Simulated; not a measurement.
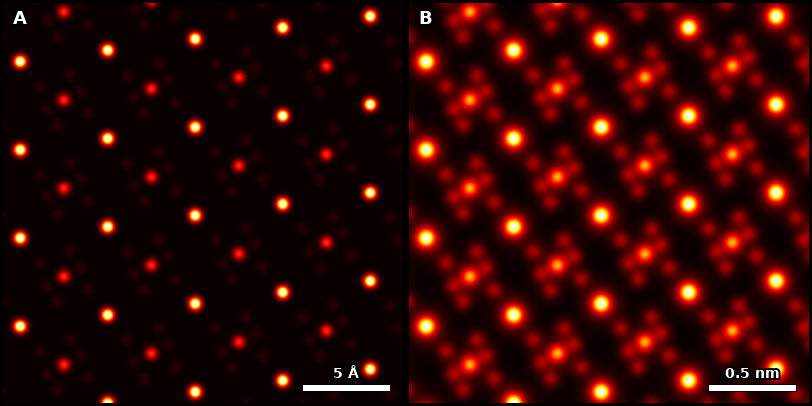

Two simulated images of the same area of CsAsF6 (R-3, No. 148) along [211], with a probe of 0.56 Å. One is incoherent Z contrast (Z^1.8 per atom), the other the projected potential of neutral atoms blurred by the probe (iDPC-like, thin sample). Brightness is counted from the darkest point of the image. Structure: a calculation's starting geometry.

Which panel is which, and how can one tell?

A is the Z-contrast image and B the potential image. The columns of 1 F per repeat reach about 4 % of the brightest peak (1 Cs) in A but about 23 % in B, mainly since the potential grows much more slowly with atomic number. The F columns show clearly in B alone.

Run time: the PBE single point behind this (16 atoms in its input) took 5.8 s (wall time) on 4 threads of Arm Neoverse N1. The host was shared, and the program was a development build.
